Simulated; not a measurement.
**SiO2: density, localisation and related maps**

Input

```
crystal:
  lattice:
    - [5.23827461, 0.0, 0.0]
    - [0.0, 7.44058448, 0.0]
    - [0.0, 0.0, 8.12286306]
  atoms:
    - { symbol: Si, position: [0.25, 0.21134974, 0.10525569] }
    - { symbol: Si, position: [0.75, 0.78865026, 0.89474431] }
    - { symbol: Si, position: [0.75, 0.21134974, 0.89474431] }
    - { symbol: Si, position: [0.25, 0.78865026, 0.10525569] }
    - { symbol: Si, position: [0.25, 0.5, 0.38688496] }
    - { symbol: Si, position: [0.75, 0.5, 0.61311504] }
    - { symbol: O, position: [0.0, 0.26266146, 0.0] }
    - { symbol: O, position: [0.5, 0.73733854, 0.0] }
    - { symbol: O, position: [0.0, 0.73733854, 0.0] }
    - { symbol: O, position: [0.5, 0.26266146, 0.0] }
    - { symbol: O, position: [0.25, 0.0, 0.14827792] }
    - { symbol: O, position: [0.75, 0.0, 0.85172208] }
    - { symbol: O, position: [0.25, 0.32187985, 0.27441452] }
    - { symbol: O, position: [0.75, 0.67812015, 0.72558548] }
    - { symbol: O, position: [0.75, 0.32187985, 0.72558548] }
    - { symbol: O, position: [0.25, 0.67812015, 0.27441452] }
    - { symbol: O, position: [0.5, 0.5, 0.5] }
    - { symbol: O, position: [0.0, 0.5, 0.5] }
basis:
  ecutwfc: 500
kpoints:
  mp_grid: { grid: [4, 4, 4] }
hamiltonian:
  xc: r2scan
scf:
  occupations: { method: gaussian, width: 0.02 }
output:
  forces: true
  stress: true
  eigenvalues: true
  populations: true
  write_density: true
  write_potential: true
  elf: true
  volumetric_format: npy
```

Launched as:

```sh
dft run input.yaml --threads 4 --pin off --max-ram 10240MiB --backend cpu --events-out ev --progress --plain --runs-dir out
```

Below, planes, directions and counts refer to the conventional cell (a = 5.24 Å, b = 7.44 Å, c = 8.12 Å, α = 90.00°, β = 90.00°, γ = 90.00°).

Space group Pmma; a cell that goes back to a database of computed crystals (as listed there, or changed since), not necessarily the ambient phase.

These are results of DFT r2SCAN, scalar-relativistic, plane waves, PAW, not measurements.

In a PAW calculation such maps are meaningful between the atoms, not at the nuclei.

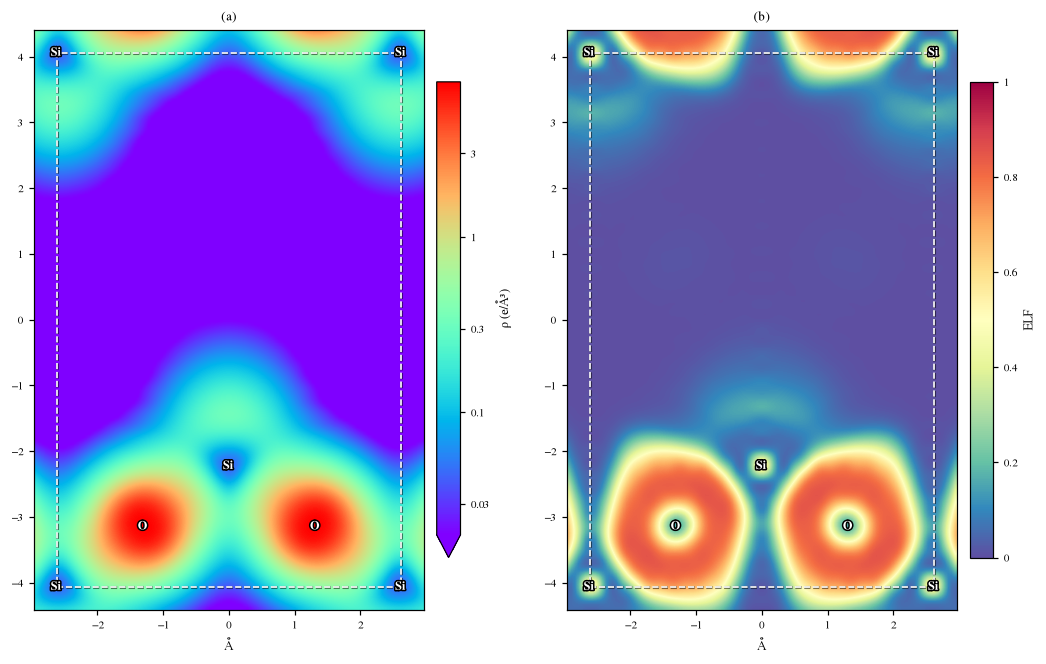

Figure 1. (a) valence electron density; (b) ELF on the (010) plane of the conventional cell.

Q: What does the map show?

A:
- The section cuts through Si and O sites.
- Si–O (1.60 Å): ρ is about 1.3 e/Å³ halfway; the ELF peaks at about 0.85 between the atoms (a polar covalent bond).
- The density dies away to nearly zero in the voids.
- The ELF also peaks beside O, away from the bonds: lone-pair regions.

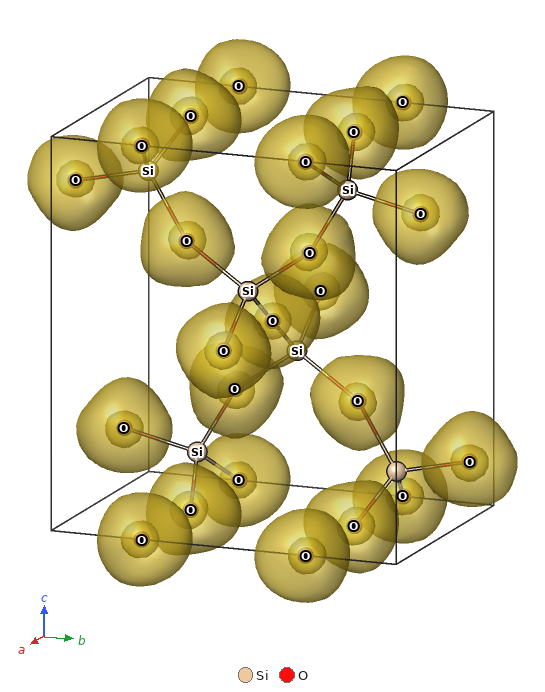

Figure 2. Isosurface of the electron localisation function at 0.7 (yellow), seen slightly off an axis. Only the valence region is drawn (cores and ρ < 0.01 e/Å³ removed). Sticks mark near contacts.

Q: Where are the electrons localised?

A: At this value the surface marks out ten regions on O in which the atom's valence shell and bonds are merged and two regions wrapped around O (the valence shell of each), counted in one cell of 18 atoms. Any copies at cell faces, edges or corners count once.

Q: Metal or insulator at this level of theory?

A: It is gapped, with a Kohn–Sham gap of 6.2 eV on the k-point mesh, an upper bound to the gap of this method.

Run time: the r2SCAN single point behind this (18 atoms in its input) took 30 s (wall time) on 4 threads of Intel Xeon Platinum 8175M (Skylake/Cascade Lake), with a peak memory of 1.7 GiB. The host was shared, and the program was a development build.
